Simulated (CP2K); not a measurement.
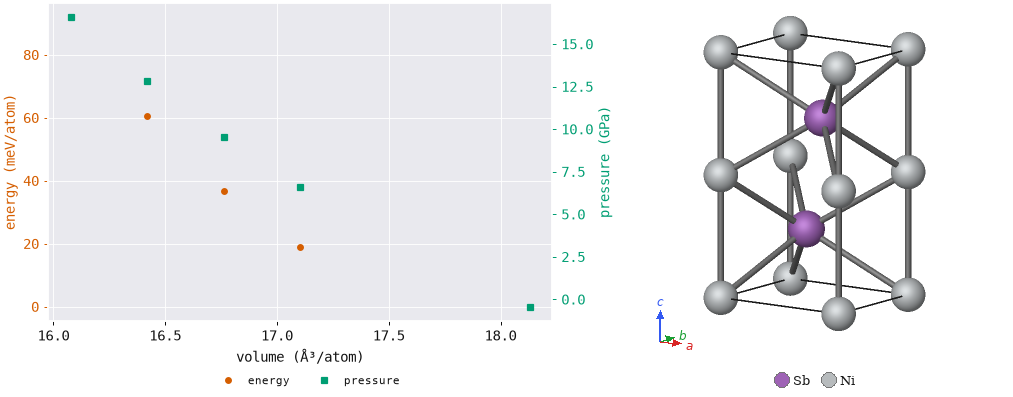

Plotted: energy and pressure against volume for NiSb, space group P6_3/mmc (No. 194). The conventional cell is drawn beside the plot.

Cell as given: a = 3.928 Å, b = 3.928 Å, c = 5.120 Å, α = 90.00°, β = 90.00°, γ = 120.00°; 4 atoms.

Computed with CP2K 2026.2: DFT in Gaussian orbitals with a plane-wave density, collinear spins; energies at scaled volumes of the given cell, shape and fractions fixed, counted from the fit's minimum, third-order Birch-Murnaghan fit. Level: PBE, collinear spin.

| setting | value |
| --- | --- |
| k mesh | 8×8×5 |
| occupations | Fermi–Dirac |
| smearing width | 0.05 eV |
| potentials | GTH PBE with UZH TZVP basis |
| density cutoff | 8844 eV |
| program settings | ngrids 4, basis sets Sb TZVP-MOLOPT-PBE-GTH-q5, basis sets Ni TZVP-MOLOPT-PBE-GTH-q18, cutoff ry 650 Ry, rel cutoff ry 60 Ry |

The points at volume 17.45 Å³/atom and 17.79 Å³/atom are left out of the plot. What values does the calculation give there?

```tsv
volume (Å³/atom)	energy (meV/atom)	pressure (GPa)
17.45	7.80	3.98
17.79	1.84	1.65
```

Note: the fit and the printed pressures may not fully agree, or the minimum may lie near the end of the range; the atomic fractions, and in a volume scan the shape, are frozen while scaling, which makes layered, chain and framework solids too stiff.

Cost: the PBE equation of state behind this (4 atoms in its input) took 28 min of wall time on one thread of Intel Xeon at 2.7 GHz. The host was shared, so the time is rough.
